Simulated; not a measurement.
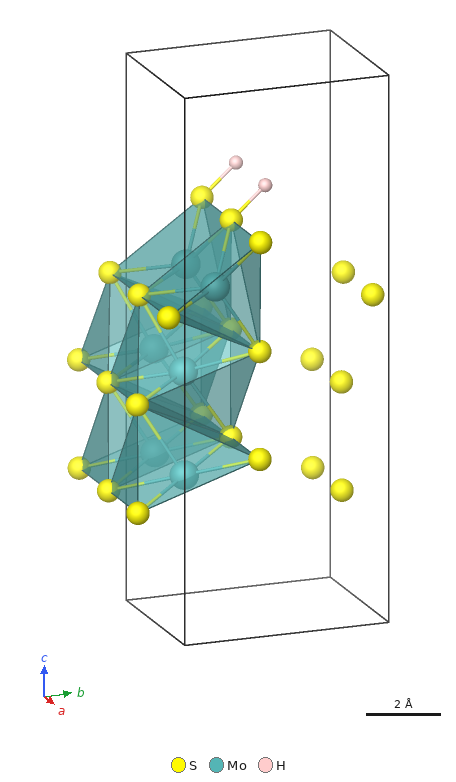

*The structure as given in the input (polyhedral view of the 2 × 1 repeat of the cell, with the vacuum cut short, seen slightly off an axis; polyhedra are completed across the faces of the cell). An atom can appear more than once, as a periodic image.*

# Geometry relaxation of Mo3HS6 (part 1 of 2)

System: Mo3HS6 (slab, 10 atoms in the cell).
Method: DFT PBEsol, scalar-relativistic, plane waves, PAW, no spin polarisation.

The structure derives from an entry of the Crystallography Open Database. The input holds or restrains some coordinates. It belongs to a series of runs on one base structure; here: H over the place (0/6, 1/6) of the surface cell, its height relaxed.

Log
```
Engine: dft, x86_64-unknown-linux-gnu
Pseudopotentials: kind: paw
Pseudopotential: S, paw, valence charge 6, recommended cutoff 420 eV (normal), S.paw
Pseudopotential: Mo, paw, valence charge 14, recommended cutoff 420 eV (normal), Mo.paw
Pseudopotential: H, paw, valence charge 1, recommended cutoff 420 eV (normal), H.paw
Functional definition: PBEsol
  exchange = pbesol_x
  correlation = pbesol_c
Crystal: 10 atoms, lattice volume = 492.610 Å³
Basis set: ecut = 420 eV, 9633 PW (Γ), exchange–correlation on 48×90×360 points (8 copies of the dense FFT grid, shifted against one another)
Bands: 50, of which v1, the nominal top of the filled ones, is band 40 counted from 1 (39 counted from 0)
Symmetry: 1 space group operations
Space group: P1 (ITA 1), of the structure as read, at distance tolerance 7.9e-5 Å
k-points: 26 of 50 (time reversal used)
Non-local potential: S, projectors of the file, l = 0: 2, l = 1: 2, l = 2: 2
Non-local potential: Mo, projectors of the file, l = 0: 3, l = 1: 2, l = 2: 2, l = 3: 1
Non-local potential: H, projectors of the file, l = 0: 2, l = 1: 1
PAW form: soft (Blöchl's): semilocal exchange-correlation on the pseudo side does not see the compensation charge
PAW frozen core: S, regenerated for the run's functional, and the local potential with it (the file was generated under x = pbe(κ = 0.804, μ = 0.2195149727645171), c = pbe(β = 0.06672455060314922))
PAW frozen core: Mo, regenerated for the run's functional, and the local potential with it (the file was generated under x = pbe(κ = 0.804, μ = 0.2195149727645171), c = pbe(β = 0.06672455060314922))
PAW one-centre angular grid: S, 110 points (default); XC on 64 Gauss nodes
PAW one-centre angular grid: Mo, 590 points (default); XC on 64 Gauss nodes
PAW one-centre angular grid: H, 110 points (default); XC on 64 Gauss nodes
Initial density: superposition of atomic densities (neutral atoms: chi_scale 0, normalization atom), corrected by the library's trained network
Initial wavefunctions: pseudopotential atomic-orbital guess
Functional: x = pbesol(κ = 0.804, μ = 0.12345679012345678), c = pbesol(β = 0.046)
SCF iter   1: F=—  HF=-20021.273119 eV  |F-HF|=—  |Δ(HF+E_count)|=         —  Δρ=7.61e-3  dr2=1.25e0  ethr=1.77e-3  p=0.119 e·Å  D=4.35e-2 V/Å  ΔV_dip=-1.12 eV  dr2_dipole=1.86e-1  V_vac-E_F(+/−)=3.44/4.55 eV  ⟨swp⟩=8.6  Hψ=6329  notcnv=0
efield: sawtooth ramp at fractional position 0.9710 (placed from the atoms, in the widest stretch of the axis that holds none; the zero of the levels goes with the place), width 0.0400; the density the first Hamiltonian is built on has a dipole p = 0.119 e·Å; the dipole correction subtracts the counter field D = 4.35e-2 V/Å, which shifts the + side's vacuum level by -1.12 eV against the − side's; the planar-averaged density in the ramp window peaks in size at 1.9e-6 e/Å³
preconditioner: auto → LDOS  [metal: Δε(μ)=0.089 eV  Ē_g=7.551 eV  σ=0.100 eV  W_gap=0.45  n_scr=46 (ndim 8)  ℏωp=12.4 eV  f_vac=0.609  D(μ)=5.68/eV (n_scr^D=28)  β→1.0]
SCF iter   2: F=—  HF=-20021.225162 eV  |F-HF|=—  |Δ(HF+E_count)|=   4.80e-2  Δρ=4.58e-3  dr2=1.55e-1  ethr=1.59e-3  p=0.189 e·Å  D=6.96e-2 V/Å  ΔV_dip=-1.79 eV  dr2_dipole=4.73e-4  V_vac-E_F(+/−)=3.21/5.00 eV  ⟨swp⟩=3.0  Hψ=2263  notcnv=0  defer=50
SCF iter   3: F=—  HF=-20021.211274 eV  |F-HF|=—  |Δ(HF+E_count)|=   1.39e-2  Δρ=2.71e-3  dr2=1.47e-1  ethr=1.96e-4  p=0.174 e·Å  D=6.39e-2 V/Å  ΔV_dip=-1.64 eV  dr2_dipole=1.78e-2  V_vac-E_F(+/−)=3.22/4.86 eV  ⟨swp⟩=2.0  Hψ=2156  notcnv=0  defer=50
SCF iter   4: F=—  HF=-20021.203878 eV  |F-HF|=—  |Δ(HF+E_count)|=   7.40e-3  Δρ=1.24e-3  dr2=3.34e-2  ethr=1.86e-4  p=0.174 e·Å  D=6.41e-2 V/Å  ΔV_dip=-1.64 eV  dr2_dipole=4.76e-3  V_vac-E_F(+/−)=3.22/4.86 eV  ⟨swp⟩=1.0  Hψ=1250  notcnv=0  defer=50
SCF iter   5: F=—  HF=-20021.201310 eV  |F-HF|=—  |Δ(HF+E_count)|=   2.57e-3  Δρ=3.73e-4  dr2=3.06e-3  ethr=4.23e-5  p=0.178 e·Å  D=6.54e-2 V/Å  ΔV_dip=-1.68 eV  dr2_dipole=4.99e-4  V_vac-E_F(+/−)=3.21/4.89 eV  ⟨swp⟩=1.0  Hψ=1251  notcnv=0  defer=50
SCF iter   6: F=—  HF=-20021.201121 eV  |F-HF|=—  |Δ(HF+E_count)|=   1.89e-4  Δρ=8.30e-5  dr2=9.30e-5  ethr=3.88e-6  p=0.178 e·Å  D=6.54e-2 V/Å  ΔV_dip=-1.68 eV  dr2_dipole=1.04e-5  V_vac-E_F(+/−)=3.21/4.89 eV  ⟨swp⟩=2.0  Hψ=1953  notcnv=0  defer=49
SCF iter   7: F=—  HF=-20021.201142 eV  |F-HF|=—  |Δ(HF+E_count)|=   2.06e-5  Δρ=2.66e-5  dr2=1.02e-5  ethr=1.27e-8  p=0.178 e·Å  D=6.52e-2 V/Å  ΔV_dip=-1.67 eV  dr2_dipole=4.17e-7  V_vac-E_F(+/−)=3.21/4.88 eV  ⟨swp⟩=19.1  Hψ=13474  notcnv=0
iter 8 did not close the SCF: its close was put off until two iterations running show no level that it waits for move by more than its bar (scf_convergence_deferred on its scf_iter line)
SCF iter   8: F=-20021.201142 eV  HF=-20021.201143 eV  |F-HF|=4.79e-7  |Δ(HF+E_count)|=   9.09e-7  Δρ=1.13e-5  dr2=1.45e-6  ethr=1.27e-8  p=0.177 e·Å  D=6.52e-2 V/Å  ΔV_dip=-1.67 eV  dr2_dipole=6.83e-9  V_vac-E_F(+/−)=3.21/4.88 eV  ⟨swp⟩=12.8  Hψ=11214  notcnv=0
SCF iter   9: F=-20021.201143 eV  HF=-20021.201143 eV  |F-HF|=2.22e-8  |Δ(HF+E_count)|=   5.13e-7  Δρ=2.95e-6  dr2=9.10e-8  ethr=1.84e-9  p=0.177 e·Å  D=6.52e-2 V/Å  ΔV_dip=-1.67 eV  dr2_dipole=1.68e-9  V_vac-E_F(+/−)=3.21/4.88 eV  ⟨swp⟩=10.2  Hψ=10554  notcnv=0
SCF 1 converged in 9 iterations: F = -20021.201143 eV  dr2 = 9.10e-8
  greatest PAW one-centre occupation: 0.999 electrons in one spin orbital (limit 2), on the Mo atom at site 7 (counted from 0), in its partial waves of l = 0
relax step   1: F+E_penalty+E_count = -20021.20114307 eV  Δ(F+E_penalty+E_count) = +0.000e0 eV  max|allowed force component| = 6.411e-2 eV/Å  Δτ_max = 0.0000 Å  (9 SCF iters, dr2 threshold 1.00e-5 eV, accepted)
Initial density: handed on by an earlier stage of this run
Initial wavefunctions: those handed on with the density
iter 1 solved again at ethr=3.16e-8 eV; its pass at ethr=3.10e-3 eV (dr2=2.50e-5 eV) is discarded
SCF iter   1: F=—  HF=-20021.201420 eV  |F-HF|=—  |Δ(HF+E_count)|=         —  Δρ=9.70e-5  dr2=2.63e-5  ethr=3.16e-8  p=0.177 e·Å  D=6.52e-2 V/Å  ΔV_dip=-1.67 eV  dr2_dipole=2.52e-9  V_vac-E_F(+/−)=3.21/4.88 eV  ⟨swp⟩=3.0  Hψ=3943  notcnv=0
efield: sawtooth ramp at fractional position 0.9710 (handed on by an earlier solve), width 0.0400; the density the first Hamiltonian is built on has a dipole p = 0.177 e·Å; the dipole correction subtracts the counter field D = 6.52e-2 V/Å, which shifts the + side's vacuum level by -1.67 eV against the − side's; the planar-averaged density in the ramp window peaks in size at 4.4e-7 e/Å³
preconditioner: auto → LDOS  [metal: Δε(μ)=0.046 eV  Ē_g=7.564 eV  σ=0.100 eV  W_gap=0.25  n_scr=46 (ndim 8)  ℏωp=12.4 eV  f_vac=0.609  D(μ)=6.72/eV (n_scr^D=30)  β→1.0]
SCF iter   2: F=—  HF=-20021.201333 eV  |F-HF|=—  |Δ(HF+E_count)|=   8.64e-5  Δρ=3.24e-5  dr2=8.48e-6  ethr=3.16e-8  p=0.178 e·Å  D=6.52e-2 V/Å  ΔV_dip=-1.67 eV  dr2_dipole=3.25e-8  V_vac-E_F(+/−)=3.21/4.88 eV  ⟨swp⟩=2.1  Hψ=1945  notcnv=0
SCF iter   3: F=—  HF=-20021.201332 eV  |F-HF|=—  |Δ(HF+E_count)|=   1.55e-6  Δρ=1.09e-5  dr2=9.06e-7  ethr=1.07e-8  p=0.178 e·Å  D=6.52e-2 V/Å  ΔV_dip=-1.67 eV  dr2_dipole=1.71e-8  V_vac-E_F(+/−)=3.21/4.88 eV  ⟨swp⟩=2.0  Hψ=1938  notcnv=0
SCF iter   4: F=-20021.201332 eV  HF=-20021.201332 eV  |F-HF|=2.92e-8  |Δ(HF+E_count)|=   5.17e-8  Δρ=2.73e-6  dr2=6.90e-8  ethr=1.27e-10  p=0.178 e·Å  D=6.52e-2 V/Å  ΔV_dip=-1.67 eV  dr2_dipole=2.04e-9  V_vac-E_F(+/−)=3.21/4.88 eV  ⟨swp⟩=13.5  Hψ=10968  notcnv=0
SCF 2 converged in 4 iterations: F = -20021.201332 eV  dr2 = 6.90e-8
relax step   2: F+E_penalty+E_count = -20021.20133180 eV  Δ(F+E_penalty+E_count) = -1.887e-4 eV  max|allowed force component| = 3.128e-2 eV/Å  Δτ_max = 0.0040 Å  (4 SCF iters, accepted)
SCF iter   1: F=—  HF=-20021.201497 eV  |F-HF|=—  |Δ(HF+E_count)|=         —  Δρ=9.40e-5  dr2=2.50e-5  ethr=3.02e-7  p=0.178 e·Å  D=6.52e-2 V/Å  ΔV_dip=-1.67 eV  dr2_dipole=2.59e-8  V_vac-E_F(+/−)=3.21/4.88 eV  ⟨swp⟩=3.0  Hψ=2537  notcnv=0
efield: sawtooth ramp at fractional position 0.9710 (handed on by an earlier solve), width 0.0400; the density the first Hamiltonian is built on has a dipole p = 0.178 e·Å; the dipole correction subtracts the counter field D = 6.52e-2 V/Å, which shifts the + side's vacuum level by -1.67 eV against the − side's; the planar-averaged density in the ramp window peaks in size at 4.8e-7 e/Å³
preconditioner: auto → LDOS  [metal: Δε(μ)=0.046 eV  Ē_g=7.565 eV  σ=0.100 eV  W_gap=0.25  n_scr=46 (ndim 8)  ℏωp=12.4 eV  f_vac=0.609  D(μ)=6.71/eV (n_scr^D=30)  β→1.0]
SCF iter   2: F=—  HF=-20021.201392 eV  |F-HF|=—  |Δ(HF+E_count)|=   1.05e-4  Δρ=3.20e-5  dr2=8.36e-6  ethr=3.16e-8  p=0.178 e·Å  D=6.53e-2 V/Å  ΔV_dip=-1.67 eV  dr2_dipole=1.39e-8  V_vac-E_F(+/−)=3.21/4.88 eV  ⟨swp⟩=3.0  Hψ=2252  notcnv=0
SCF iter   3: F=—  HF=-20021.201390 eV  |F-HF|=—  |Δ(HF+E_count)|=   1.56e-6  Δρ=1.05e-5  dr2=7.96e-7  ethr=1.06e-8  p=0.178 e·Å  D=6.53e-2 V/Å  ΔV_dip=-1.67 eV  dr2_dipole=1.79e-8  V_vac-E_F(+/−)=3.21/4.88 eV  ⟨swp⟩=2.0  Hψ=1938  notcnv=0
SCF iter   4: F=-20021.201390 eV  HF=-20021.201390 eV  |F-HF|=2.63e-8  |Δ(HF+E_count)|=   3.56e-8  Δρ=2.50e-6  dr2=6.68e-8  ethr=1.27e-10  p=0.178 e·Å  D=6.53e-2 V/Å  ΔV_dip=-1.67 eV  dr2_dipole=3.02e-9  V_vac-E_F(+/−)=3.21/4.88 eV  ⟨swp⟩=13.5  Hψ=11041  notcnv=0
SCF 3 converged in 4 iterations: F = -20021.201390 eV  dr2 = 6.68e-8
relax step   3: F+E_penalty+E_count = -20021.20139035 eV  Δ(F+E_penalty+E_count) = -5.855e-5 eV  max|allowed force component| = 2.031e-4 eV/Å  Δτ_max = 0.0038 Å  (4 SCF iters, accepted)
```

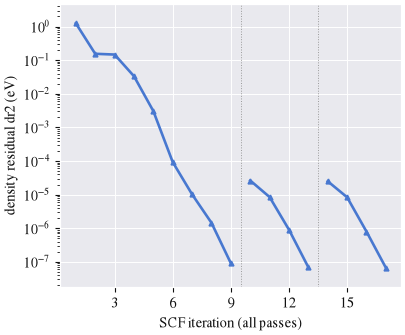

*Convergence of the self-consistent field: density residual dr2 against the SCF iteration. The dotted lines part the SCF passes of the relaxation: geometry steps, rejected trials and re-solves on a re-selected basis.*

The passes take 9, 4 and 4 iterations.

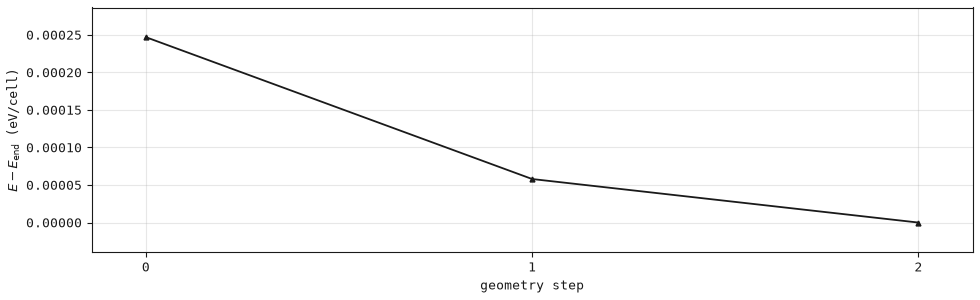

*Progress of the restrained relaxation, step by step (the first geometry is step 0 here and step 1 in the log).*

The atom that moves furthest is H10 (0.008 Å). S and Mo stay in place. The cell doesn't change. Among the contacts that change: S9–H10 1.363 → 1.358 Å. After 2 geometry steps the energy has fallen by 0.2 meV per cell of the calculation. Largest force component left free by the constraints: 0.064 eV/Å at the start, 0.0002 eV/Å at the end. (Atoms are counted from 1 in the order of the input.)

```
WARN: The output density's exchange-correlation potential varies sharply where the density is thin. Do not read a vacuum level from v_tot or v_xc, or from such a field of the output density. On a cell that repeats whose density bears no net charge and no dipole along the vacuum's axis use v_es (v_loc + v_h of the components); under efield.dipole_correction with no amplitude use v_es + v_field, which holds any external_charges[].barrier, or the levels of the report's work_function block, which leave it out; under a non-zero efield.amplitude the vacuum is tilted and has no level; on a cell that repeats and bears such a dipole with no correction it is tilted too, and efield.dipole_correction with no amplitude gives each side of its ramp a level where efield: is served; in a cell that repeats whose density bears a net charge (total_charge, or a fill off its count) it is curved and has none; of a slab under crystal.periodic whose density bears no net charge use v_es, which has a level on each side, short of where the two are joined; of another it falls or rises all the way out and has none; of a slab beside external_charges read slab_vacuum_level instead, which it has where they leave it neutral. The grid or the basis barely resolves most such structure, and the values can differ between equally converged runs; as a rule a tighter scf.convergence.dr2_threshold does not remove it. Where the density itself ripples (under the LDA too) a higher basis.ecutwfc lessens it. The files hold the spikes' plane waves up to the density's cutoff. Files: v_tot_of_output_density and the like, and their columns of v_z.tsv (output.write_potential); v_xc_of_output_density and the like, and their columns of v_comp_z.tsv (output.write_potential_components). Measured: with its Gaussian average of σ = 0.25 Å subtracted twice, the exchange-correlation potential is over 0.1 eV at 585 of the grid points where the equally averaged density (valence and model cores) is under 1e-3 e/Å³, and 0.382 eV at the most among them, at an averaged density of 6.2e-4 e/Å³. The input density's (outcome.potential() and, of a run that writes arrays, v_tot and v_xc) is over 0.1 eV, so measured, at 636 points of its own thin density, 0.381 eV at the most. See output.write_potential in the manual, Limitations
SCF converged after 4 iterations
Free energy (F): -20021.201390 eV
Harris-Foulkes:  -20021.201390 eV  (|F-HF|=2.63e-8)
Internal energy: -20021.167832 eV  (E = F + TS)
E sigma→0 (E₀):  -20021.184611 eV
Entropy (-TS):   -0.033559 eV (-3.356 meV/atom)
Fermi energy:    1.022404 eV
Dipole field:    D = 0.065209 V/Å  (p = 0.177520 e·Å, saw-weighted, corrected)
Work function:   Φ+ = 3.2088 eV   Φ− = 4.8821 eV
Levels:          The Fermi level and band energies are counted from a zero that moves with the ramp; work functions are not
```

Run time: the PBEsol relaxation behind this (10 atoms in its input) took 49 s (wall time) on 4 threads of Intel Xeon Platinum 8259CL (Skylake/Cascade Lake), with a peak memory of 1.2 GiB. Command: `dft run input.yaml --threads 4 --pin off --max-ram 10240MiB --backend cpu --events-out ev --progress --plain --runs-dir out`. The host was shared, and the program was a development build.
